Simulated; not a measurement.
Read the following structure.

```
CELL_PARAMETERS angstrom
3.77602 0.00000 0.00000
0.00000 3.77602 0.00000
0.00000 0.00000 3.77602
ATOMIC_POSITIONS crystal
Eu 0.00000 0.00000 0.00000
Se 0.50000 0.50000 0.50000
```

Characterise the structure given above.

Formula: EuSe. The space group is Pm-3m (No. 221); the lattice is primitive cubic. This arrangement goes by the name caesium chloride (CsCl, B2) type. It has 2 atoms to the cell (1 Eu, 1 Se). About every Eu there are eight Se in a cubic arrangement at 3.27 Å. Each Se atom is coordinated by eight Eu in a cubic arrangement at 3.27 Å. The bonds build a three-dimensional framework.

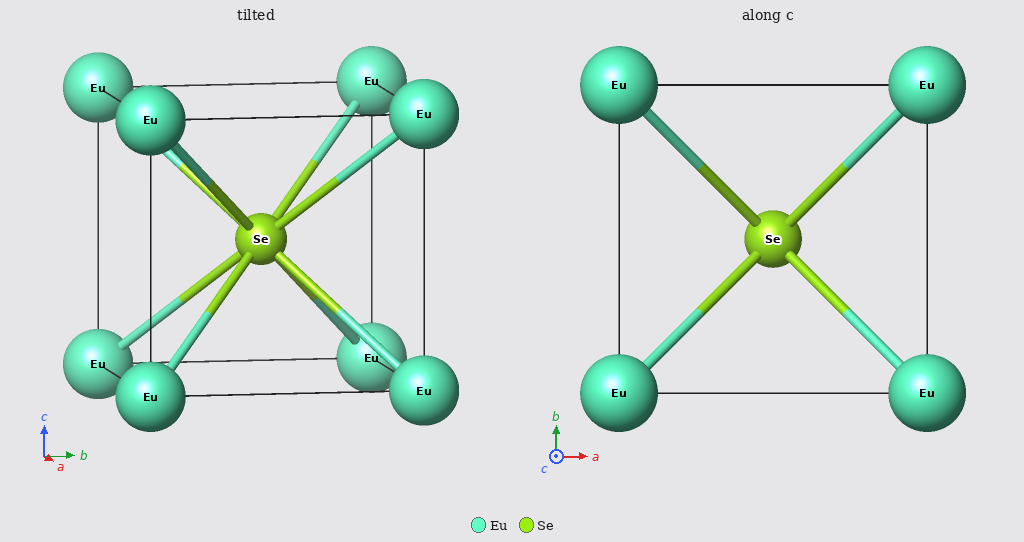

Structure drawing (ball-and-stick), viewed slightly off an axis and along the c axis. One conventional unit cell is outlined, and atoms on its boundary appear in each equivalent place.

The structure comes from a structure listed in the Materials Project. Earlier steps of the study may have refined or changed the cell and positions. A calculation with the program used it as input.

Time and hardware: the run behind this (2 atoms in its input) took 4.6 s on 2 threads of Arm Neoverse V2, with a peak memory of 0.42 GiB. The command was `dft run input.yaml --threads 2 --pin off --max-ram 4096MiB --backend cpu --events-out ev --progress --plain --runs-dir out`. The host was shared, and the program was a development build.
